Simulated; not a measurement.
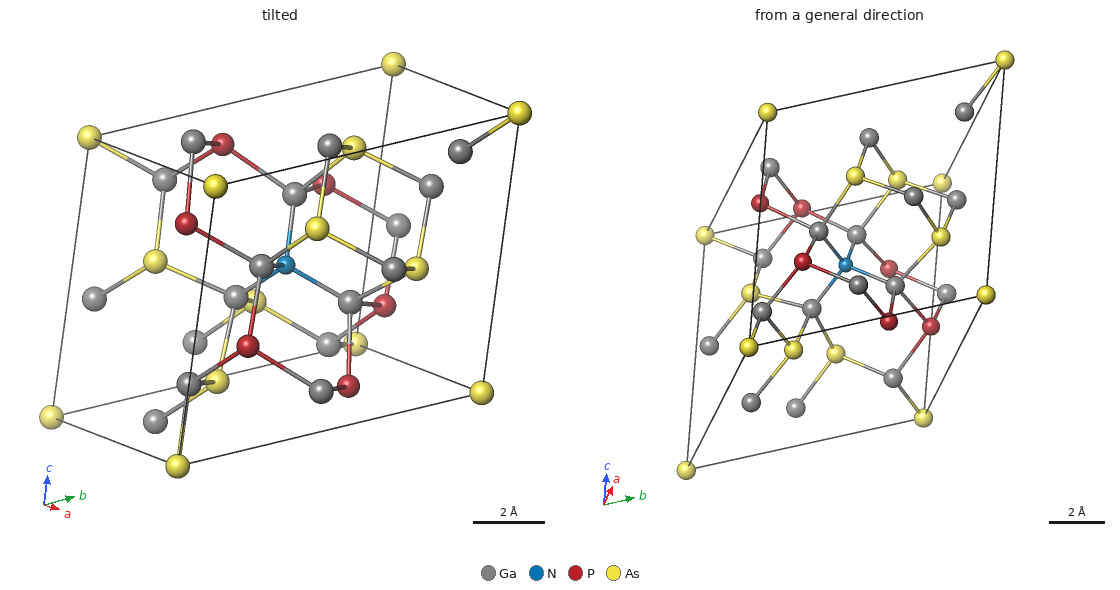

This ball-and-stick model is shown slightly off an axis and from a general direction. The edges of the supercell are marked. The host is Ga₂AsP, in a cell of 28 sites, and the cell is neutral.

Question: What imperfection does the supercell contain?

Answer: Nitrogen on a phosphorus site (a substitutional impurity). It is bonded to four Ga in a tetrahedral arrangement at about 2.1 Å.

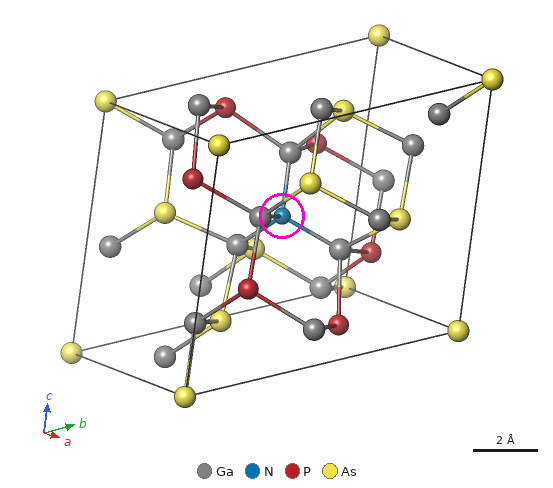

The same cell with a ring at the defect's site.

The atoms were relaxed in the host's cell with the program, DFT PBE, scalar-relativistic, plane waves, PAW.

Run time: the PBE relaxation behind this (28 atoms in its input) took 3.2 min on 4 threads of Arm Neoverse V2, with a peak memory of 2.4 GiB. The machine was shared, so the time is rough. The program was a development build.
